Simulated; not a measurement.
Consider this structure.

```
CELL_PARAMETERS angstrom
4.10983 0.00000 0.00000
-2.05492 3.55922 0.00000
0.00000 0.00000 7.94888
ATOMIC_POSITIONS crystal
Cr 0.00000 0.00000 0.50000
Tl 0.00000 0.00000 0.00000
Te 0.66667 0.33333 0.68330
Te 0.33333 0.66667 0.31670
```

Question: What would you see if this were drawn?

Answer: The formula is TlCrTe₂. Its lattice is primitive hexagonal, its space group P-3m1 (No. 164). Counting shared atoms by their share gives 1 Tl, 1 Cr, 2 Te, or 4 atoms. Around each Cr lie six Te in a distorted octahedral arrangement at 2.78 Å. Tl is coordinated by six Te at 3.46 Å. Each Te atom is coordinated by three Cr and three Tl in a distorted trigonal prismatic arrangement (2.78 Å to Cr, 3.46 Å to Tl). The bonds build a three-dimensional framework.

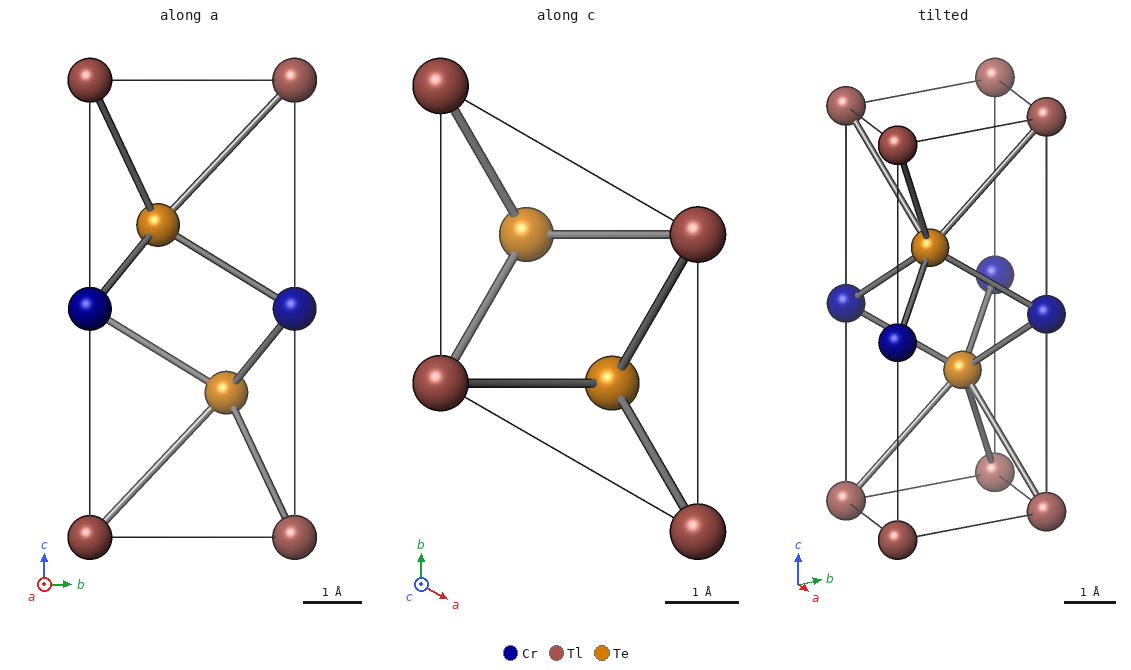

The structure above is drawn in ball-and-stick style and viewed along the a axis, along the c axis and slightly off an axis. The frame is the conventional unit cell; atoms at its boundary are shown with their periodic copies. Colours: thallium brown, chromium blue, tellurium orange.

The structure comes from a structure listed in the Materials Project. Earlier steps of the study may have refined or changed the cell and positions. It was run through an electronic-structure code as a DFT input.

The run behind this (4 atoms in its input) took 75 s of wall time on 2 threads of Intel Xeon Platinum 8259CL (Skylake/Cascade Lake), with a peak memory of 1.2 GiB. The command was `dft run input.yaml --threads 2 --pin off --max-ram 6144MiB --backend cpu --events-out ev --progress --plain --runs-dir out`. The host was shared, and the program was a development build.
